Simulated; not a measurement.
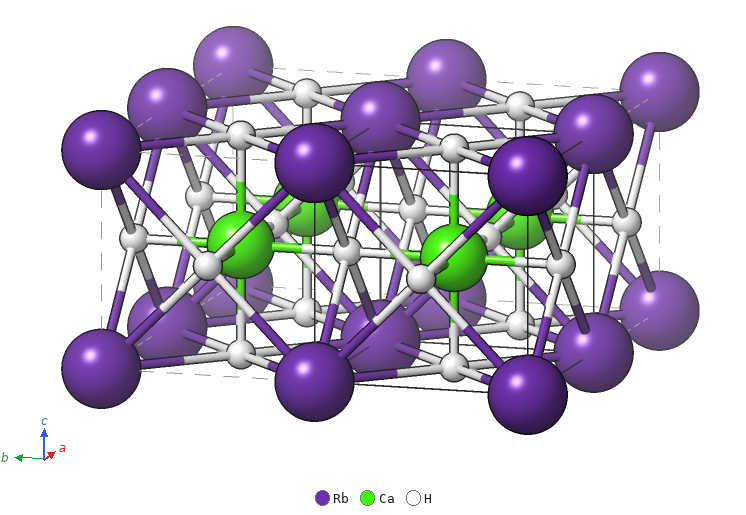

Structure drawing (ball-and-stick), viewed from a general direction. One conventional unit cell is drawn solid; the view covers 2×2×1 cells. Cell: a = 4.398 Å, b = 4.398 Å, c = 4.398 Å, α = 90.00°, β = 90.00°, γ = 90.00°.

The formula is RbCaH3. It belongs to space group Pm-3m (No. 221) and has a primitive cubic lattice. Among the common structure types it is cubic perovskite. With Z = 1, the cell contains 1 Rb, 1 Ca, 3 H. The coordination shell of Rb holds twelve H in a cuboctahedral arrangement at about 3.1 Å. Ca is coordinated by six H in an octahedral arrangement at about 2.2 Å. H bonds to four Rb and two Ca in a distorted octahedral arrangement (about 3.1 Å to Rb, 2.2 Å to Ca). The bonds build a three-dimensional framework.

Its origin is a structure as deposited in the Crystallography Open Database. It was relaxed with DFT, LDA, plane waves, PAW.
